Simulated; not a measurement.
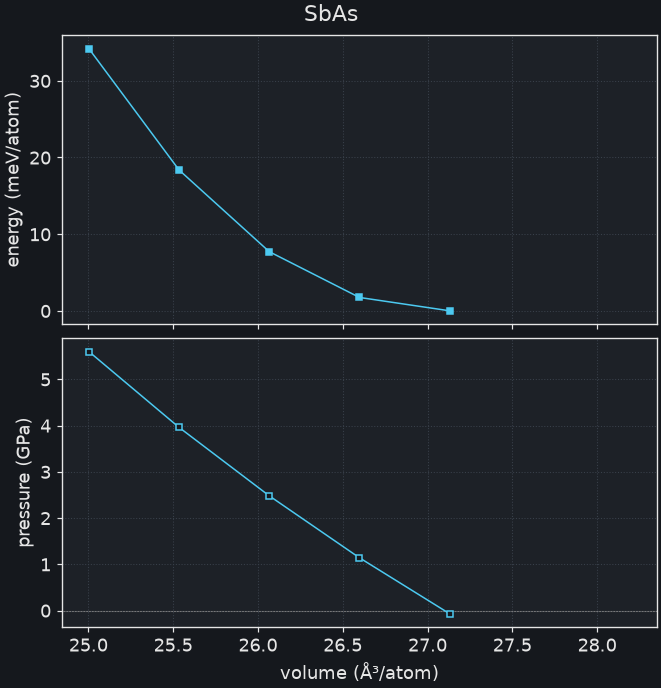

Plotted: energy and pressure against volume for SbAs, space group R3m (No. 160).

Cell as given: a = 4.396 Å, b = 4.396 Å, c = 4.396 Å, α = 55.09°, β = 55.09°, γ = 55.09°; 2 atoms.

Computed with an electronic-structure code: plane-wave DFT, no spin polarisation; energies at scaled volumes of the given cell, shape and fractions fixed, counted from the fit's minimum, third-order Birch-Murnaghan fit. Level: PBE.

- k mesh: 8×8×8
- occupations: Fermi–Dirac
- smearing width: 0.05 eV
- potentials: built-in PAW
- wave cutoff: 420 eV
- density cutoff: 1680 eV

The points at volume 27.66 Å³/atom and 28.19 Å³/atom are left out of the plot. What values does the calculation give there?

```
volume (Å³/atom)  energy (meV/atom)  pressure (GPa)
           27.66               2.06           -1.15
           28.19               7.54           -2.13
```

Caveats: the atomic fractions, and in a volume scan the shape, are frozen while scaling, which makes layered, chain and framework solids too stiff.

A run of the PBE equation of state behind this (2 atoms in its input) needed 39 s (wall time) on one thread of Intel Xeon at 2.3 GHz. The host was shared, and the program was a development build.
